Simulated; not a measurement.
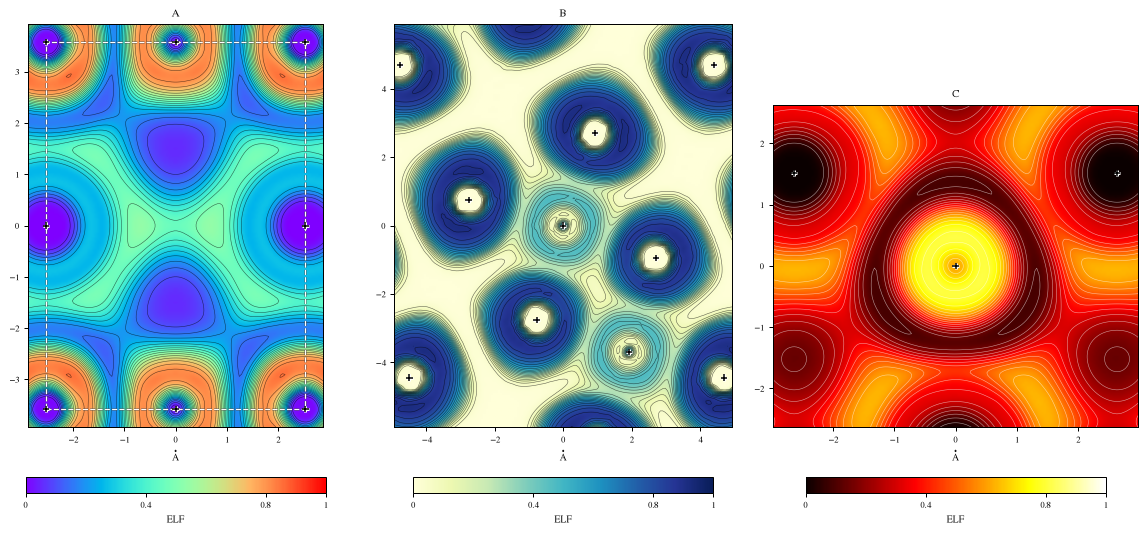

The electron localisation function of 3 systems, each on a plane through atoms (crosses mark nuclei in the plane).

All numbers below come from DFT PBEsol, scalar-relativistic, plane waves, PAW.

System 1: La3InN, the (011) plane of the conventional cell. Space group Pm-3m; a generated structure, not necessarily the stable one; computed without spin polarisation.

System 2: Yb2Sn, the (001) plane of the conventional cell. Space group P6₃/mmc; computed without spin polarisation; no Hubbard U on the f states and no spin–orbit coupling.

System 3: BiBr3, the (100) plane of the calculation cell. Space group C2/m; a generated structure, not necessarily the stable one; built by placing these elements on a known structure type.

```
Bi Br
1.0
     1.27939   -6.23934    6.62174
     1.27939    6.23934    6.62174
    -9.54953    0.00000    6.59210
Bi Br
6 18
Cartesian
  1.2794 -4.1611 6.6217
  -2.3302 2.0783 6.6119
  -4.6605 2.0783 13.2237
  1.2794 4.1611 6.6217
  -2.3302 -2.0783 6.6119
  -4.6605 -2.0783 13.2237
  -8.5130 0.0000 8.2748
  -1.2938 0.0000 8.2946
  -3.6240 0.0000 14.9065
  -5.6970 0.0000 11.5410
  1.5222 0.0000 11.5607
  -3.3668 0.0000 4.9290
  -4.6745 -2.1948 8.2567
  -7.0048 -2.1948 14.8686
  -1.0649 4.0446 8.2666
  0.0140 -2.1948 4.9670
  -2.3163 -2.1948 11.5789
  -5.9259 4.0446 11.5690
  0.0140 2.1948 4.9670
  -2.3163 2.1948 11.5789
  -5.9259 -4.0446 11.5690
  -4.6745 2.1948 8.2567
  -7.0048 2.1948 14.8686
  -1.0649 -4.0446 8.2666
```

Question: Match each panel to its system.

Answer: Panel A is system 1, La3InN: the plane holds La, In and N. La–N (2.53 Å): the ELF is about 0.20 at the midpoint: no localised pair shows between them. Panel B is system 3, BiBr3: the plane holds Bi and Br. Bi–Br (2.87 Å): the ELF is about 0.35 at the midpoint. Panel C is system 2, Yb2Sn: the plane holds Yb and Sn. Yb–Sn (3.04 Å): the ELF is about 0.30 at the midpoint; no shared electron pair shows on this line.

Wall times: PBEsol cell relaxation (2 runs, 5 to 6 atoms), 8 to 8.8 s each; PBEsol single point (24 atoms), 13 s. They ran on 8 threads of Intel Xeon 6975P-C (Granite Rapids) or Intel Xeon Platinum 8259CL (Skylake/Cascade Lake). Launch command: `dft run input.yaml --threads 8 --pin off --max-ram 14336MiB --backend cpu --events-out ev --progress --plain --runs-dir out`. This isn't a like-for-like benchmark. The hosts were shared with other jobs. The program was a development build.
